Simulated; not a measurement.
```
V Zr O
1.0
     5.11583    5.11583    5.11583
    -5.11583    5.11583   -5.11583
    -5.11583   -5.11583    5.11583
V Zr O
1 15 32
Direct
  0.50000 0.25000 0.25000
  0.50000 0.00272 0.49728
  0.74728 0.00272 0.25000
  0.50000 0.75000 0.75000
  0.74728 0.74456 0.49728
  0.00000 0.75000 0.25000
  0.50000 0.49728 0.00272
  0.74728 0.49728 0.74456
  0.99456 0.49728 0.49728
  0.25272 0.49728 0.25000
  0.74728 0.25000 0.00272
  0.00000 0.25000 0.75000
  0.25272 0.25000 0.49728
  0.00544 0.00272 0.00272
  0.25272 0.00272 0.75544
  0.25272 0.75544 0.00272
  0.25223 0.00223 0.00223
  0.25040 0.75040 0.25000
  0.50000 0.75040 0.00040
  0.25000 0.49960 0.49960
  0.50000 0.49777 0.25000
  0.74960 0.49960 0.00000
  0.25040 0.25000 0.75040
  0.50000 0.25000 0.49777
  0.74777 0.25000 0.25000
  0.00040 0.25000 0.00040
  0.50000 0.00040 0.75040
  0.74960 0.00000 0.49960
  0.00040 0.00040 0.25000
  0.75000 0.74960 0.74960
  0.99960 0.74960 0.50000
  0.99960 0.50000 0.74960
  0.75000 0.00040 0.00040
  0.74960 0.74960 0.25000
  0.00040 0.75040 0.00000
  0.74777 0.49777 0.49777
  0.99960 0.49960 0.25000
  0.25040 0.50000 0.00040
  0.74960 0.25000 0.74960
  0.99960 0.25000 0.49960
  0.25223 0.25000 0.25000
  0.50000 0.25000 0.00223
  0.00040 0.00000 0.75040
  0.25040 0.00040 0.50000
  0.50000 0.00223 0.25000
  0.25000 0.75040 0.75040
  0.50000 0.74960 0.49960
  0.50000 0.49960 0.74960
```

Spin-polarised.

These are results of an electronic-structure code, DFT PBE, scalar-relativistic, plane waves, PAW, not measurements.

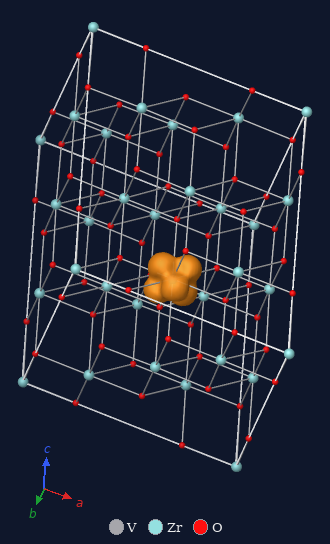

Zr15VO32 (cell charge −1, with a compensating background) (cell with a defect). Isosurface of the magnetisation density (up minus down) at +0.1 e/Å³ (orange), seen at an oblique angle. Sticks mark near contacts.

> Which atoms carry the moments, and with what signs?

The spin density sits on V: +1.7 μB in one cell of 48 atoms: a single local moment. The cell of the calculation (48 atoms) carries 2.0 μB of net spin moment.

A run of the PBE relaxation behind this (48 atoms in its input) took 41 s (wall time) on 4 threads of Arm Neoverse V1, with a peak memory of 2.3 GiB. Launch command: `dft run input.yaml --threads 4 --pin off --max-ram 6144MiB --backend cpu --events-out ev --progress --plain --runs-dir out`. The host was shared, so the time is rough. The program was a development build.
